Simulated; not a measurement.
System LiGaO₂ (space group R-3m, No. 166); source of the atomic positions: coordinates from a relaxation at fixed volume with DFT r2SCAN, scalar-relativistic, plane waves, PAW.

```
Li Ga O
1.0
     2.88622    0.00000    0.00000
    -1.44311    2.49954    0.00000
     0.00000    0.00000   14.18637
Li Ga O
3 3 6
Direct
  0.00000 0.00000 0.00000
  0.66667 0.33333 0.33333
  0.33333 0.66667 0.66667
  0.66667 0.33333 0.83333
  0.33333 0.66667 0.16667
  0.00000 0.00000 0.50000
  0.33333 0.66667 0.90925
  0.00000 0.00000 0.75742
  0.00000 0.00000 0.24258
  0.66667 0.33333 0.09075
  0.66667 0.33333 0.57591
  0.33333 0.66667 0.42409
```

Bonds are taken as Ga–O below 2.2 Å and Li–O below 2.4 Å. Atoms with one bond or none are removed and atoms with two bonds are replaced by edges, until no such atom is left.

What net does this leave?

The result is a uninodal 6-connected, three-periodic net: Li, Ga and O are 6-connected nodes. It is the pcu net, known from NaCl, ReO3 and the B-X framework of perovskite. It is a single net, without interpenetration.

```csv
node,links,point symbol,coordination sequence
"Li, Ga and O",6,4^12.6^3,6 18 38 66 102 146 198 258 326 402
```

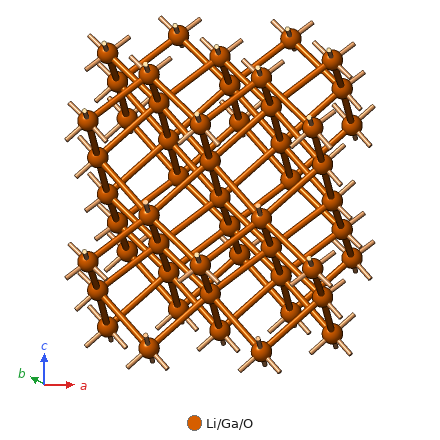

Nodes are coloured by topological kind. Edges to nodes outside the piece are drawn as stubs.

Time and hardware: the r2SCAN fixed-volume relaxation behind this (4 atoms in its input) took 32 s (wall time) on one thread of Arm Neoverse V2. The command was `dft run input.yaml --threads 1 --pin off --max-ram 2560MiB --backend cpu --events-out ev --progress --plain --runs-dir out`. The host was shared, and the program was a development build.
